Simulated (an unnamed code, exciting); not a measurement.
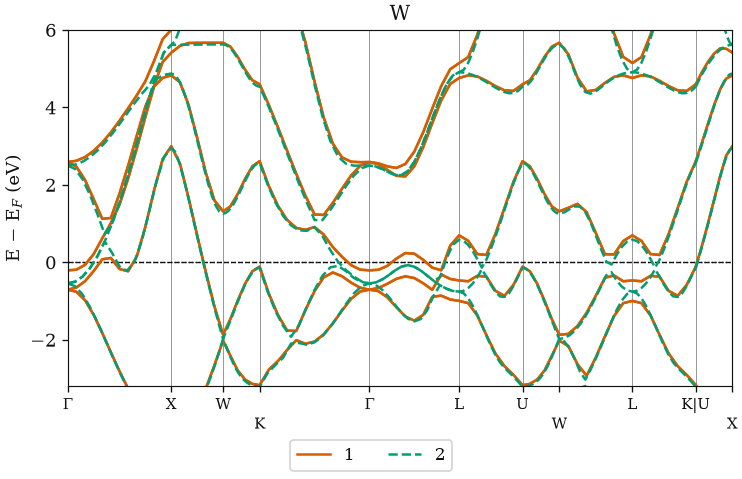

Band structures of fcc W, space group Fm-3m (No. 225), 1 atom in the primitive cell (cubic a = 4.060 Å), by two methods on the same cell. Each is counted from its own Fermi level.

Which curve is which? The methods: PBE+SOC (exciting), PBE (unnamed code).

Answer. 1 is PBE+SOC (exciting); 2 is PBE (unnamed code). PBE+SOC (exciting) gives a metal and PBE (unnamed code) gives a metal. Spin-orbit coupling splits levels that are degenerate without it.

Settings. PBE+SOC (exciting): all-electron LAPW+lo, shipped species files, valence relativity iora*, spin-orbit coupling, no magnetisation, 8×8×8 k mesh, Methfessel-Paxton smearing of 0.1 eV (exciting sodium). PBE (unnamed code): unnamed-code PAW, no spin polarisation, no spin-orbit coupling, 11×11×11 k mesh, 420 eV cutoff, Fermi-Dirac smearing of 0.05 eV (unnamed code).

Bands are joined in order of energy. The two runs differ in program as well. This isn't the form of W at room conditions, which is bcc.

Wall times: PBE band structure in the unnamed code, 1 s on 2 threads, on Arm Neoverse V1. The hosts were shared with other jobs. The unnamed code was a development build.
